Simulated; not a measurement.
System: ZrBrN, space group Pmmn (No. 59).

The given structure:
```xyz
6
Lattice="3.6197 0.0000 0.0000 0.0000 4.1193 0.0000 0.0000 0.0000 9.0224" Properties=species:S:1:pos:R:3 pbc="T T T"
Zr    1.8099    0.0000    8.1381
Zr    0.0000    2.0596    0.8842
Br    1.8099    2.0596    2.9761
Br    0.0000    0.0000    6.0463
N     1.8099    2.0596    8.7471
N     0.0000    0.0000    0.2753
```

Method: Born effective charges by linear response at the zone centre, in units of the proton charge, Cartesian axes of the given cell; plane-wave DFT, no spin polarisation. Level: PBE.

k mesh 6×6×4; occupations fixed; potentials built-in PAW; wave cutoff 420 eV; density cutoff 1680 eV; program settings xc grid level 2, xc grid task field_response.

Predict the mean Born effective charge of each atom. The cases: Zr 1; Zr 2; Br 1; Br 2; N 1; N 2.

Zr 1 and Zr 2 share the largest size, 4.82 e, and the charges add up to 0.00 e. Zr 1 and Zr 2 are equally anisotropic; for Zr 1: its diagonal components run from 2.30 to 6.49 e.

```csv
atom,mean Born effective charge (e),Born charge xx (e),Born charge zz (e)
Zr 1,4.82,6.490,2.302
Zr 2,4.82,6.490,2.302
Br 1,-1.05,-1.810,-0.961
Br 2,-1.05,-1.810,-0.961
N 1,-3.77,-4.679,-1.341
N 2,-3.77,-4.679,-1.341
```

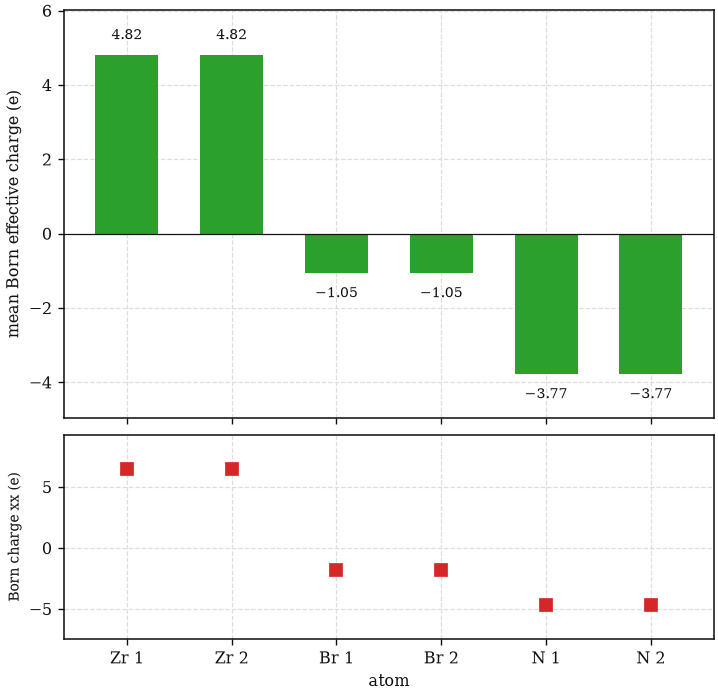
